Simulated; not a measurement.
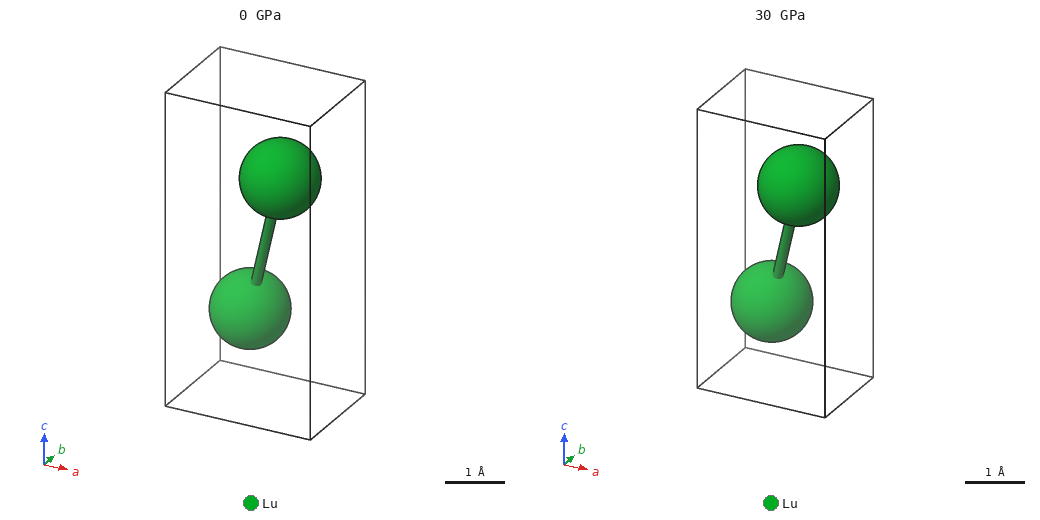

Lu, hexagonal close-packed (Mg type), space group P6₃/mmc (No. 194), relaxed (cell and atoms) under a series of hydrostatic pressures; the conventional cell is drawn at the lowest and the highest, to one scale (sticks follow a distance rule). The start was a structure as deposited in the Crystallography Open Database.

Alike in all runs: unnamed code; functional r2SCAN; potentials built-in PAW; cutoff 500 eV; k mesh 9 × 9 × 5 on the run's cell of 2 atoms; occupations fermi-dirac, width 0.05 eV; no spin polarisation; no spin-orbit coupling.

| pressure (GPa) | volume (Å³/atom) | a (Å) | c (Å) |
| --- | --- | --- | --- |
| 0.0 | 29.088 | 3.505 | 5.469 |
| 2.0 | 27.935 | 3.461 | 5.386 |
| 5.0 | 26.503 | 3.404 | 5.281 |
| 10.0 | ? | ? | ? |
| 20.0 | 21.948 | 3.188 | 4.987 |
| 30.0 | 20.106 | 3.091 | 4.859 |

Q: Fit a third-order Birch-Murnaghan equation to the rows given and use it to fill in the volume that is left out.

A: The fit gives V0 = 29.11 Å³/atom, B0 = 45 GPa and B0′ = 3.3, which puts the volume at 10.0 GPa at 24.60 Å³/atom. The run gave volume 24.663 Å³/atom; a 3.325 Å; c 5.152 Å.

Q: Which axis yields most up to 30 GPa?

A: The axes shrink nearly alike: a −11.8 %, c −11.1 %, against −30.9 % in volume.

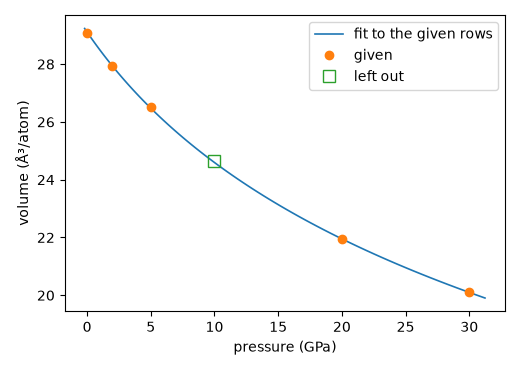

Volume against pressure, with the fit. The structure was kept in its own symmetry, so a change to another phase within this range wouldn't be seen.

Caveat: the plane-wave basis is chosen anew once the cell has moved, so the energies of steps on either side of that aren't comparable; the PAW data sets were made with another functional, which shifts forces and pressure a little.

Run times: 6 timed runs behind this (r2SCAN cell relaxation; inputs of 2 atoms) took 22 to 44 s of wall time each (median 34 s), on 2 threads of Arm Neoverse V2. Launch command: `dft run input.yaml --threads 2 --pin off --max-ram 5632MiB --backend cpu --events-out ev --progress --plain --runs-dir out`. The hosts were shared, and the program was a development build.
